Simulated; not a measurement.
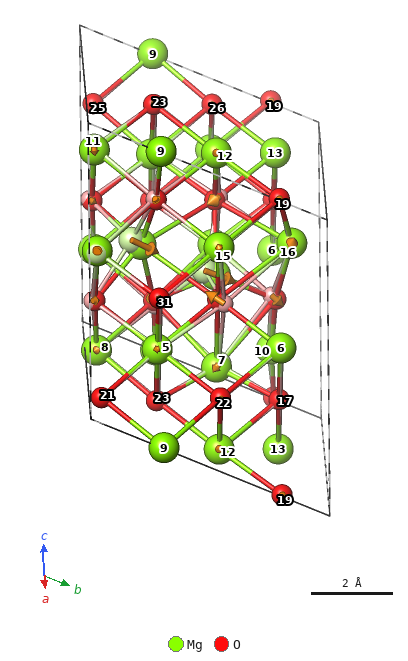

This is a relaxation of a defect cell of composition Mg17O16 (cell charge +2). The starting structure is drawn faded, the final one solid; orange arrows show the displacements, 3 times their true length.

Style: ball-and-stick. Shown: the cell of the calculation (origin shifted), from a free direction.

Case: Mg interstitial, charge +2, atoms relaxed at the host's cell.

Method: DFT PBE, scalar-relativistic, plane waves, PAW.

Input
```yaml
crystal:
  lattice:
    - [-4.2535896556, 4.2535896556, -4.2535896556]
    - [4.2535896556, 4.2535896556, 4.2535896556]
    - [4.2535896556, -4.2535896556, -4.2535896556]
  atoms:
    - { symbol: Mg, position: [0.2656189955, 0.743327362, -0.0012375515] }
    - { symbol: Mg, position: [0.0032037911, -0.1026191564, 0.0024018046] }
    - { symbol: Mg, position: [0.5053076048, 0.7587542148, 0.7552229761] }
    - { symbol: Mg, position: [0.7071922464, 0.2599530384, -0.0041646198] }
    - { symbol: Mg, position: [0.2426173555, 0.0023655949, 0.7484715431] }
    - { symbol: Mg, position: [0.4979775814, 0.508026647, -0.0012189948] }
    - { symbol: Mg, position: [0.0003303641, 0.257579369, 0.6992074015] }
    - { symbol: Mg, position: [0.7557009293, 0.7589062515, 0.5050154741] }
    - { symbol: Mg, position: [0.5003425061, 0.0092095645, 0.4999660048] }
    - { symbol: Mg, position: [0.7326977555, 0.4768683538, 0.7323037716] }
    - { symbol: Mg, position: [-0.0008450011, 0.743333675, 0.2651782105] }
    - { symbol: Mg, position: [0.2494610979, 0.2525652673, 0.4924823876] }
    - { symbol: Mg, position: [-0.000842238, 0.5080305742, 0.4974840435] }
    - { symbol: Mg, position: [0.7488559533, 0.0022622167, 0.2421800623] }
    - { symbol: Mg, position: [0.4930085123, 0.252606021, 0.2490745438] }
    - { symbol: Mg, position: [0.2945600778, 0.5562141942, 0.2939665777] }
    - { symbol: O, position: [0.2556763425, 0.5075208057, 0.7456220108] }
    - { symbol: O, position: [-0.0008400256, 0.7302026811, 0.7408110914] }
    - { symbol: O, position: [0.5032555407, 0.5059551128, 0.5028642112] }
    - { symbol: O, position: [0.7233910666, 0.000668271, 0.7231496936] }
    - { symbol: O, position: [0.2521472309, 0.7605278175, 0.5082272788] }
    - { symbol: O, position: [0.4895158261, 0.2510103398, 0.7422695187] }
    - { symbol: O, position: [-0.000842874, 0.0018739331, 0.4945735575] }
    - { symbol: O, position: [0.7461660865, 0.5075427197, 0.2552397788] }
    - { symbol: O, position: [0.5088034244, 0.7606532236, 0.2519120046] }
    - { symbol: O, position: [0.7426387244, 0.2510009165, 0.4891102746] }
    - { symbol: O, position: [-0.0040312133, 0.4838602159, 0.0044882288] }
    - { symbol: O, position: [0.2571841381, -0.0118247897, 0.2566573327] }
    - { symbol: O, position: [-0.006774585, 0.2670825091, 0.2638240289] }
    - { symbol: O, position: [0.7411344493, 0.7301555789, -0.001369365] }
    - { symbol: O, position: [0.4950604903, 0.0018535, -0.0012356168] }
    - { symbol: O, position: [0.2706546757, 0.2760424808, -0.001053148] }
    - { symbol: Mg, position: [-0.0025274418, 0.2038440259, -0.0029566794] }
  host:
    lattice:
      - [0.0, 2.1267948278, 2.1267948278]
      - [2.1267948278, 0.0, 2.1267948278]
      - [2.1267948278, 2.1267948278, 0.0]
    atoms:
      - { symbol: Mg, position: [0.0, 0.0, 0.0] }
      - { symbol: O, position: [0.5, 0.5, 0.5] }
total_charge: 2
basis:
  ecutwfc: 420
  xc_grid: 2
kpoints:
  mp_grid: { grid: [2, 2, 2], shift: [0.5, 0.5, 0.5] }
hamiltonian:
  xc: pbe
scf:
  occupations: { method: gaussian, width: 0.01 }
output:
  forces: true
  stress: false
  eigenvalues: true
  charged_corrections:
    defect_position: [0.0, 0.25, 0.0]
    epsilon: [[11.1915, 0.0, 0.0], [0.0, 11.1915, 0.0], [0.0, 0.0, 11.1915]]
  write_density: true
  write_potential: true
  elf: true
  volumetric_format: npy
relax:
  adjacent_minimum: "off"
  f_tol: 0.025
  max_steps: 45
```

Launched with:
```bash
dft run input.yaml --threads 4 --pin off --max-ram 10240MiB --backend cpu --events-out ev --progress --plain --runs-dir out
```

### Atoms of which element are displaced furthest, and by how much?

Magnesium: up to 0.32 Å, against 0.21 Å for oxygen.

### What did the optimiser do to the structure, and how much energy did it gain?

After 3 accepted moves (4 points after the start) the energy has fallen by 0.904 eV per cell of the calculation. The largest force component goes from 2.4 to 0.0073 eV/Å. 1 step only repeated the SCF at the same geometry. The largest move is that of Mg33, 0.32 Å along +b. Largest moves by element: Mg 0.32 Å, O 0.21 Å. The cell stays as it was. Some distances before and after: Mg2–O20 2.885 → 2.432 Å, Mg2–O32 2.843 → 2.431 Å, Mg2–O29 2.804 → 2.430 Å, Mg4–O27 2.180 → 2.423 Å. Bond angles that change, for instance: Mg6–O32–Mg33 139.6° → 123.3°, O27–Mg33–O29 93.9° → 109.3°, Mg9–O20–Mg33 138.7° → 123.3°. Cost: 34 s on 4 threads of Intel(R) Xeon(R) Platinum 8488C (Sapphire Rapids), on a shared host, peak memory 1.2 GiB.

Limits of the set-up: the periodic images lie only 7.4 Å apart, so the values are limited by the cell's size; the cell is charged, on a uniform background, and energies carry no finite-size correction.
